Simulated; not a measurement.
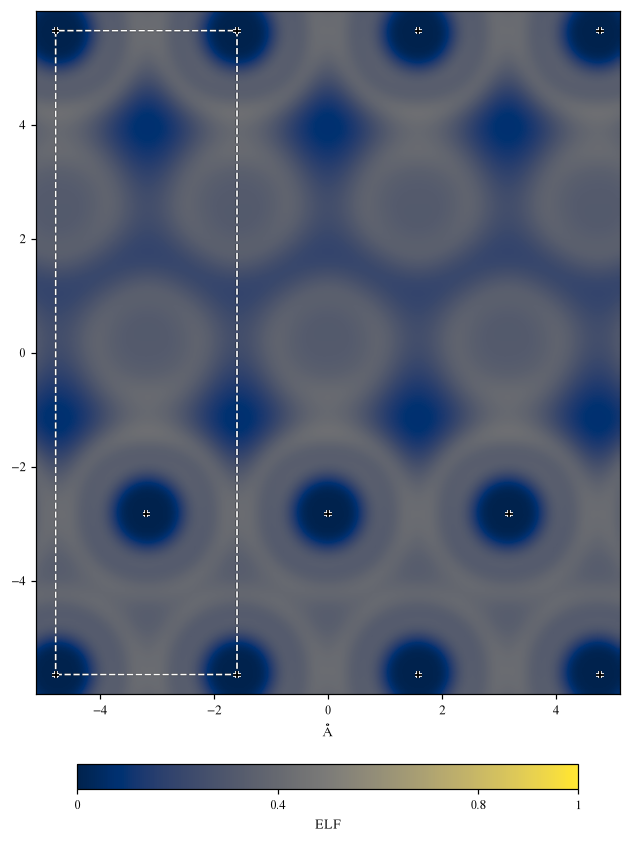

The electron localisation function on a plane through atoms (crosses mark nuclei in the plane).

Computed with DFT r2SCAN, scalar-relativistic, plane waves, PAW.

Candidates:
A. Sn, a = 6.64 Å, b = 3.18 Å, c = 11.30 Å, α = 90.00°, β = 98.49°, γ = 90.00°. Space group C2/m; computed pressure about −2 GPa in this cell.
B. SiGe, a = 3.90 Å, b = 3.90 Å, c = 6.45 Å, α = 90.00°, β = 90.00°, γ = 120.00°. Space group P6₃mc; a cell that goes back to a database of computed crystals (as listed there, or changed since), not necessarily the ambient phase.

Which system is this?

Answer. Candidate A: Sn on the (100) plane of the conventional cell, which holds Sn. Sn–Sn (3.18 Å): the ELF is about 0.40 at the midpoint. Sn–Sn (3.24 Å): the ELF is about 0.40 at the midpoint.

Of two timed runs behind this (inputs of 4 atoms), the shorter took 2.7 min of wall time and the longer 5 min, on 1 to 2 threads of Intel Xeon at 2.5 GHz (Skylake/Cascade Lake). The hosts were shared, and the program was a development build.
